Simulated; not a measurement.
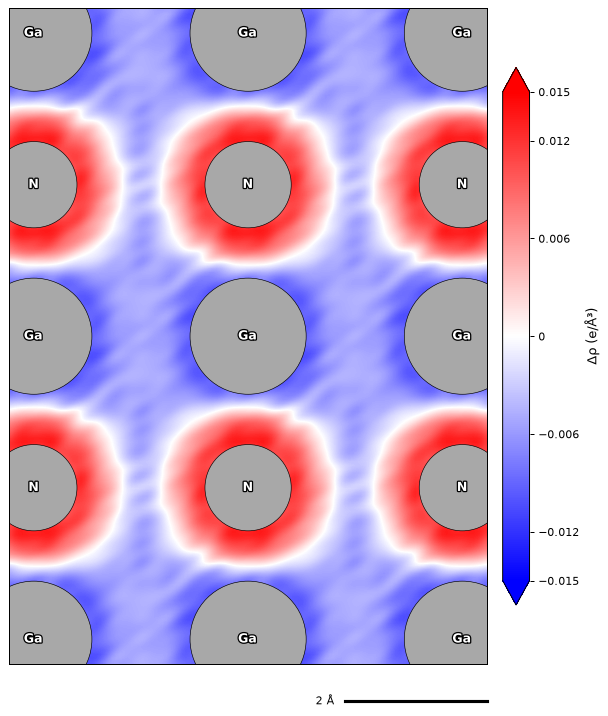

GaN. Difference of the valence pseudo-densities of two functionals at the same geometry, on the (011̄) plane of the calculation cell: r2SCAN less RPBE.

Space group Fm-3m; a cell that goes back to a database of computed crystals (as listed there, or changed since), not necessarily the ambient phase.

Both computed with an electronic-structure code (plane waves, PAW), on the same k-point mesh. Grey discs cover the atomic cores.

```cif
data_structure
_symmetry_space_group_name_H-M 'P 1'
_symmetry_Int_Tables_number 1
_cell_length_a 3.0197
_cell_length_b 3.0197
_cell_length_c 3.0197
_cell_angle_alpha 60.000
_cell_angle_beta 60.000
_cell_angle_gamma 60.000
_cell_volume 19.47
loop_
_atom_site_label
_atom_site_type_symbol
_atom_site_fract_x
_atom_site_fract_y
_atom_site_fract_z
_atom_site_occupancy
Ga1 Ga 0.00000 0.00000 0.00000 1
N1 N 0.50000 0.50000 0.50000 1
```

Q: Where does the change of functional move the electrons?

A: Against RPBE, r2SCAN gives less density around Ga (−0.006 e/Å³ on average at 1.0 Å from the nucleus), more density around N (+0.011 e/Å³ on average at 0.8 Å from the nucleus) and less density in the space between the atoms (−0.003 e/Å³ on average).

Wall-clock times with 2 atoms in the input: RPBE band structure, 1.5 s; r2SCAN band structure, 3.3 s. They ran on 2 threads of Arm Neoverse V1. Launch command: `dft run input.yaml --threads 2 --pin off --max-ram 5632MiB --backend cpu --events-out ev --progress --plain --runs-dir out`. Each time covers all that its run computed. The hosts were shared, so the times are rough. The program was a development build.
